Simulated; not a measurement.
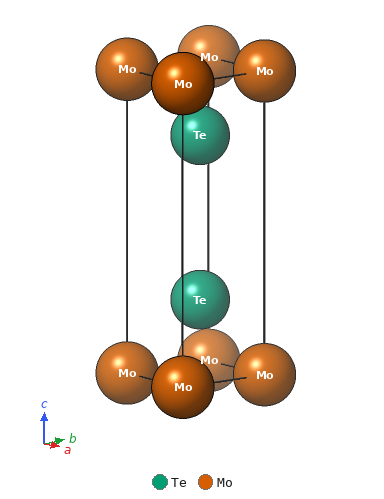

The image is a spheres-only drawing of a crystal, viewed slightly off an axis. The conventional unit cell is drawn as a box.

Te$_{2}$Mo, space group P-6m2 (No. 187), a = 3.537 Å, b = 3.537 Å, c = 7.827 Å, α = 90.00°, β = 90.00°, γ = 120.00°. The structure was taken from a structure listed in the Materials Project. Earlier steps of the study may have refined or changed the cell and positions. It went into a calculation with the program.

This one geometry was computed with an electronic-structure code (DFT, plane waves, PAW) at six levels of theory: PBE with spin-orbit coupling, HSE06, dielectric-dependent PBE0 (fraction 1/eps_inf of PBE), PBE, LDA and PBE0.

Q: Which level gives the highest pressure at this volume, and what does that say about its equilibrium volume?

A: Highest: PBE with spin-orbit coupling (1.9 GPa) and PBE (1.8 GPa), which points to the largest equilibrium volume. Lowest, with the smallest volume: LDA (-3.3 GPa). Levels within 0.5 GPa of each other can't be told apart.

Q: How does the band gap change with the level of theory?

A: PBE with spin-orbit coupling: a gap of 0.90 eV, indirect; LDA: a gap of 0.99 eV, indirect; PBE: a gap of 1.03 eV, indirect; dielectric-dependent PBE0 (fraction 1/eps_inf of PBE): a gap of 1.33 eV, indirect; HSE06: a gap of 1.44 eV, indirect; PBE0: a gap of 2.09 eV, indirect.

Q: Collect the results in a table.

A:
| level | cutoff (eV) | k-mesh of the run's cell | gap (eV) | pressure (GPa) |
| --- | --- | --- | --- | --- |
| PBE with spin-orbit coupling | 420 | 12×12×4 | 0.90 | 1.9 |
| HSE06 | 420 | 6×6×2 | 1.44 | -1.3 |
| dielectric-dependent PBE0 (fraction 1/eps_inf of PBE) | 420 | 6×6×2 | 1.33 | 0.9 |
| PBE | 420 | 12×12×4 | 1.03 | 1.8 |
| LDA | 420 | 12×12×4 | 0.99 | -3.3 |
| PBE0 | 420 | 6×6×2 | 2.09 | -1.4 |

Gaps are taken on the k-mesh, the band path or extra points of each run.

Time and hardware: 6 timed runs behind this (inputs of 3 atoms) took 7 s to 3.1 min of wall time each (median 59 s), on 2 threads of Arm Neoverse V1. Of these: LDA single point, 7 s; PBE band structure, 11 s; PBE0 single point, 71 s; HSE06 single point, 72 s. Launch command: `dft run input.yaml --threads 2 --pin off --max-ram 2211MiB --backend cpu --events-out ev --progress --plain --runs-dir out`. This isn't a like-for-like benchmark. The hosts were shared, so the times are rough. The program was a development build.
